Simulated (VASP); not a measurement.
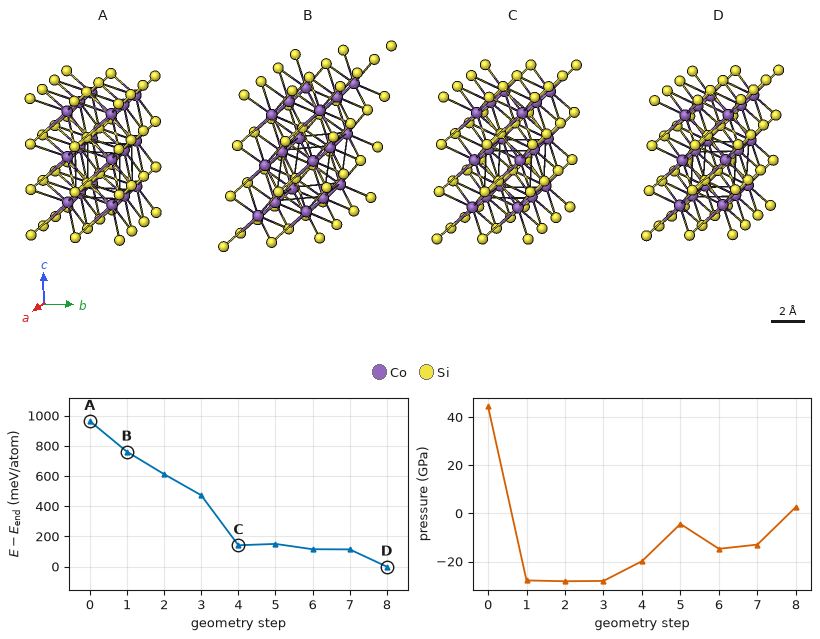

Frames of a relaxation of solid CoSi (set up in P1), marked on the history of the run. Style: ball-and-stick. Shown: the cell of the calculation, reduced to other axes, repeated 2 × 2 × 3 with one cell outlined, slightly off an axis. Lengths and directions refer to the drawn axes.

The run lets cell and atoms move.

Method: Kohn-Sham DFT of a periodic cell, PBE, VASP PAW PBE potentials, recommended (VASP 6.6.1).

The input:
```
ALGO = Fast ; EDIFF = 1E-6
EDIFFG = -0.005 ; ENCUT = 600
GGA = PE ; IBRION = 2
ISIF = 3 ; ISMEAR = 0
ISPIN = 2 ; LASPH = True
LCHARG = False ; LMAXMIX = 4
LORBIT = 11 ; LREAL = False
LWAVE = False ; MAGMOM = 2 0
NELM = 120 ; NSW = 40
PREC = Accurate ; SIGMA = 0.05
```

Command:
```bash
cat potpaw_PBE.64/Co/POTCAR potpaw_PBE.64/Si/POTCAR > POTCAR
mpirun -np 1 vasp_std > vasp.out
```

Q: Describe the path.

A: The run was cut off at its time limit before it had confirmed the relaxation, so the last structure need not be the relaxed one. The energy falls by 965 meV per atom in 8 geometry steps. The largest force component goes from 6.1 to 0.63 eV/Å. The pressure goes from 44.43 to 2.67 GPa. The largest moves relative to the cell, 0.21 Å, are those of Co and Si atoms. By element the largest moves are Co 0.21 Å, Si 0.21 Å. The volume changes by −0.3 %, with a 2.743 → 2.839 Å (+3.5 %), b 2.832 → 2.767 Å (−2.3 %), c 2.873 → 2.861 Å (−0.4 %), α 89.6° → 81.8°, β 88.4° → 88.9°, γ 89.0° → 88.9°. Near-neighbour distances that change, for instance: Co–Si 1.847 → 2.290 Å, Co–Si 1.949 → 2.284 Å, Co–Si 3.036 → 2.787 Å, Co–Si 2.600 → 2.355 Å. Bond angles that change, for instance: Co–Si–Co 147.1° → 163.5°, Si–Co–Si 147.1° → 163.5°, Si–Co–Si 92.5° → 76.7°. The space group stays P1 (No. 1). From step 0 to 1: Co and Si atoms move most (0.53 Å), volume +47.5 %, energy −203 meV per atom. From step 1 to 4: Co and Si atoms move most (0.24 Å), volume −21.3 %, energy −620 meV per atom. From step 4 to 8: Co and Si atoms move most (0.02 Å), volume −14.1 %, energy −142 meV per atom.

The PBE cell relaxation behind this (2 atoms in its input) was stopped at its time limit after 25 min of wall time on one MPI rank of AMD EPYC 7R13 (Zen 3). The host was shared with other jobs.
